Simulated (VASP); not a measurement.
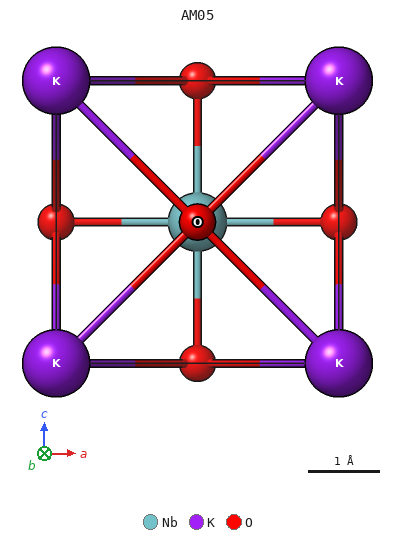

A crystal of KNbO3 (set up in Pm-3m), relaxed (cell and atoms) with several functionals. The picture shows the result with AM05. Style: ball-and-stick. Shown: the cell of the calculation, along the b axis.

Computed with VASP 6.6.1: VASP PAW PBE potentials, recommended; VASP PAW LDA potentials, recommended (each functional with its own set). (plane-wave cutoff 600 eV; k-point mesh 5 × 5 × 5; occupations fermi-dirac; smearing width 0.05 eV; no spin polarisation)

```json
{"functional": "AM05", "volume (Å³/atom)": "12.701", "a (Å)": "3.990"}
{"functional": "r2SCAN", "volume (Å³/atom)": "12.759", "a (Å)": "3.996"}
{"functional": "LDA", "volume (Å³/atom)": "12.362", "a (Å)": "3.954"}
{"functional": "optB88-vdW", "volume (Å³/atom)": "?", "a (Å)": "?"}
{"functional": "PBE", "volume (Å³/atom)": "13.036", "a (Å)": "4.024"}
{"functional": "SCAN", "volume (Å³/atom)": "12.690", "a (Å)": "3.989"}
{"functional": "revPBE", "volume (Å³/atom)": "13.264", "a (Å)": "4.048"}
{"functional": "PBEsol", "volume (Å³/atom)": "12.659", "a (Å)": "3.985"}
{"functional": "BLYP", "volume (Å³/atom)": "13.411", "a (Å)": "4.063"}
{"functional": "RPBE", "volume (Å³/atom)": "13.346", "a (Å)": "4.056"}
{"functional": "vdW-DF-cx", "volume (Å³/atom)": "12.742", "a (Å)": "3.994"}
{"functional": "rev-vdW-DF2", "volume (Å³/atom)": "12.842", "a (Å)": "4.004"}
{"functional": "PW91", "volume (Å³/atom)": "13.027", "a (Å)": "4.023"}
```

Fill in the missing row.

With optB88-vdW the volume falls between rev-vdW-DF2 (12.842) and PW91 (13.027). The calculation gives 12.923 Å³/atom (a = 4.013 Å). In order of volume: LDA < PBEsol < SCAN < AM05 < vdW-DF-cx < r2SCAN < rev-vdW-DF2 < optB88-vdW < PW91 < PBE < revPBE < RPBE < BLYP; the spread is 8.5 %.

Timing: 13 timed runs behind this (inputs of 5 atoms) needed 34 s to 2.6 min of wall time each (median 48 s), on one MPI rank of Intel Xeon Platinum 8488C (Sapphire Rapids). Among them: PW91 cell relaxation, 34 s; LDA cell relaxation, 36 s; RPBE cell relaxation, 48 s; BLYP cell relaxation, 74 s; vdW-DF-cx cell relaxation, 1.9 min; SCAN cell relaxation, 2.6 min. Launch command: `mpirun -np 1 vasp_std > vasp.out`. The times give a sense of scale, and aren't a controlled comparison. The hosts were shared with other jobs, which can slow a run.
